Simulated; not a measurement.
**SnO2: density, localisation and related maps**

```yaml
crystal:
  lattice:
    - [0.00000, 0.00000, 3.23790]
    - [4.82779, 0.00000, 0.00000]
    - [0.00000, 4.82781, 0.00000]
  atoms:
    - { symbol: Sn, position: [0.50000, 0.24605, 0.49492] }
    - { symbol: Sn, position: [0.00000, 0.75395, 0.99491] }
    - { symbol: O, position: [0.00000, 0.05312, 0.31320] }
    - { symbol: O, position: [0.50000, 0.58460, 0.22453] }
    - { symbol: O, position: [0.50000, 0.94685, 0.81318] }
    - { symbol: O, position: [0.00000, 0.41536, 0.72455] }
```

Space group Pmn2₁ (the run itself found Pm); a point of a scan over the structure, not its minimum; a cell that goes back to a database of computed crystals (as listed there, or changed since), not necessarily the ambient phase; not relaxed (largest force 0.7 eV/Å); PAW files of the earlier set (soft_1).

Method: DFT PBE, scalar-relativistic, plane waves, PAW.

In a PAW calculation such maps are meaningful between the atoms, not at the nuclei.

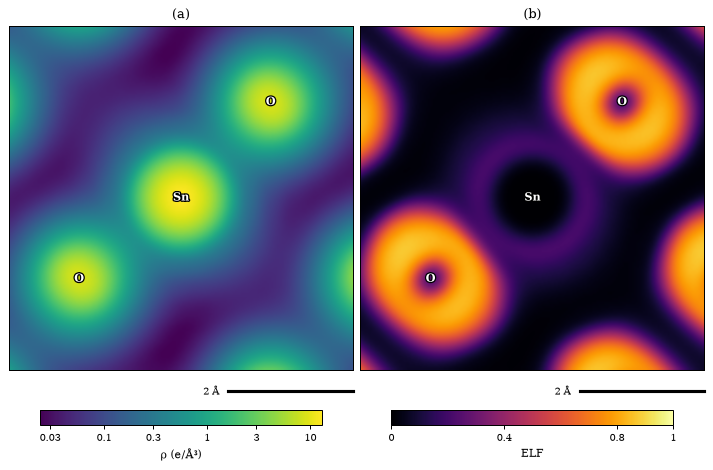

Figure 1. (a) valence pseudo-density; (b) electron localisation function on the (100) plane of the conventional cell.

Read the bonding off the picture.

The plane passes through Sn and O nuclei. Sn–O (2.09 Å): ρ is about 0.59 e/Å³ halfway; the ELF peaks at about 0.80 in the valence shell of O, 0.6 Å from its nucleus, and is about 0.25 at the midpoint: no shared electron pair shows on this line. Sn–O (2.11 Å): the density is about 0.57 e/Å³ at the midpoint; the ELF peaks at about 0.80 in the valence shell of O, 0.6 Å from its nucleus, and is about 0.25 at the midpoint: no localised pair shows between them. Between the atoms the lowest density in this plane is 0.02 e/Å³. The ELF also peaks beside O, away from the bonds: lone-pair regions.

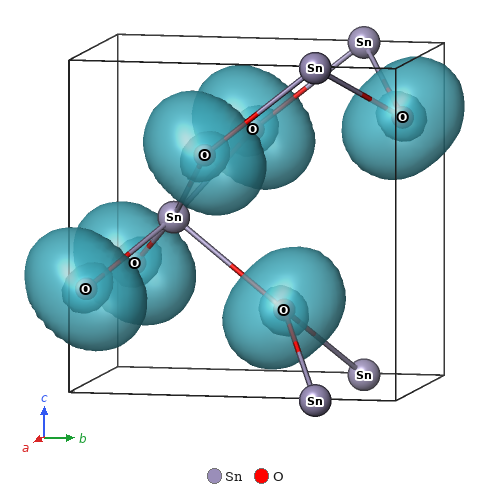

Figure 2. Isosurface of the electron localisation function at 0.7 (cyan), seen slightly off an axis. Core shells and regions of very low density are left out. Sticks mark near contacts.

Where are the electrons localised?

The ELF exceeds this value in four regions wrapped around O (the valence shell of each), counted in one cell of 6 atoms. Regions shared between cells count once. Profiles from the grid: Sn–O (2.06 Å): the ELF peaks at about 0.80 in the valence shell of O, 0.6 Å from its nucleus, and is about 0.25 at the midpoint: no localised pair shows between them.

Does the calculation give a band gap?

It is gapped, with a Kohn–Sham gap of 0.80 eV at the computed k-points (the band edges may lie off the mesh, which would make the gap smaller).

The PBE single point behind this (6 atoms in its input) took 41 s of wall time on 2 threads of Arm Neoverse N1, with a peak memory of 0.49 GiB. The command was `dft run input.yaml --threads 2 --pin off --max-ram 4096MiB --backend cpu --events-out ev --progress --plain --runs-dir out`. The host was shared, so the time is rough. The program was a development build.
